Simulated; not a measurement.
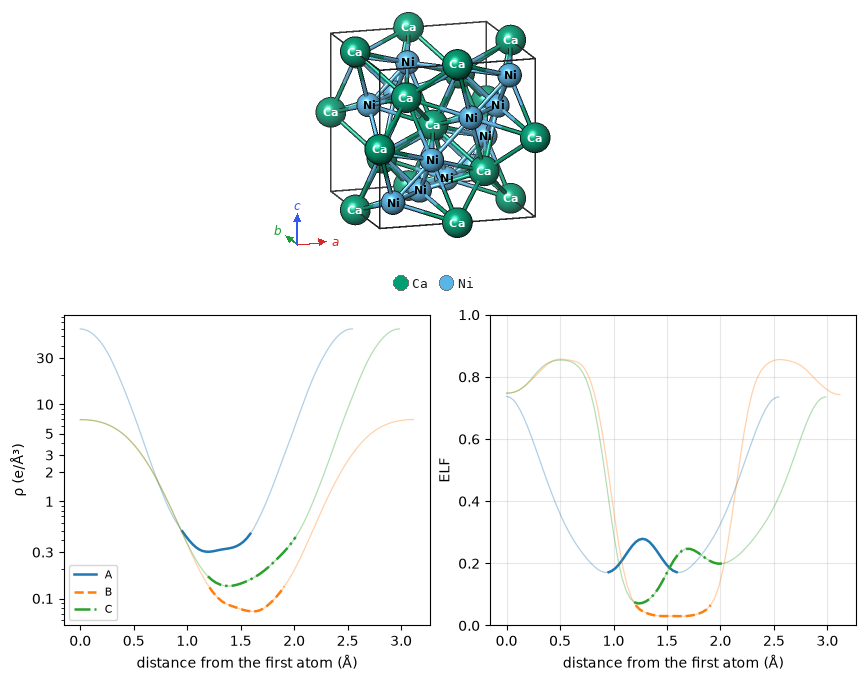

Figure. CaNi2. Valence electron density and ELF along straight lines between neighbouring atoms. Thin, pale parts lie inside the atomic spheres. The structure is drawn too.

Space group Fd-3m; a structure from a database of computed crystals, not necessarily the ambient phase; started from the database_227 prototype, which need not be the ambient phase; computed without spin polarisation.

The calculation used an electronic-structure code, DFT PBE, scalar-relativistic, plane waves, PAW.

Core electrons are frozen (PAW), and the valence fields are smoothed inside the atomic spheres.

```
Ca Ni
1.0
     7.19661    0.00000    0.00000
     0.00000    7.19661    0.00000
     0.00000    0.00000    7.19661
Ca Ni
8 16
Cartesian
  3.5983 0.0000 0.0000
  0.0000 3.5983 0.0000
  0.0000 0.0000 3.5983
  3.5983 3.5983 3.5983
  5.3975 1.7992 1.7992
  1.7992 5.3975 1.7992
  1.7992 1.7992 5.3975
  5.3975 5.3975 5.3975
  0.8996 0.8996 0.8996
  4.4979 4.4979 0.8996
  4.4979 0.8996 4.4979
  0.8996 4.4979 4.4979
  0.8996 2.6987 2.6987
  4.4979 6.2970 2.6987
  4.4979 2.6987 6.2970
  0.8996 6.2970 6.2970
  2.6987 0.8996 2.6987
  6.2970 4.4979 2.6987
  6.2970 0.8996 6.2970
  2.6987 4.4979 6.2970
  2.6987 2.6987 0.8996
  6.2970 6.2970 0.8996
  6.2970 2.6987 4.4979
  2.6987 6.2970 4.4979
```

Which curve belongs to which contact (Ca–Ca, Ca–Ni and Ni–Ni)? The first atom named is at distance zero.

Curve A: Ni–Ni (2.54 Å): the density is about 0.31 e/Å³ at the midpoint; the ELF is about 0.30 at the midpoint: no shared electron pair shows on this line. Curve B: Ca–Ca (3.12 Å): ρ is about 0.07 e/Å³ halfway; the ELF is about 0.05 at the midpoint (no shared electron pair shows on this line). Curve C: Ca–Ni (2.98 Å): the density is about 0.14 e/Å³ at the midpoint; the ELF is about 0.15 at the midpoint: no shared electron pair shows on this line.

Time and hardware: the PBE cell relaxation behind this (6 atoms in its input) took 54 s on one thread of Intel Xeon Platinum 8488C (Sapphire Rapids), with a peak memory of 0.53 GiB. Launch command: `dft run input.yaml --threads 1 --pin off --max-ram 2560MiB --backend cpu --events-out ev --progress --plain --runs-dir out`. The host was shared, and the program was a development build.
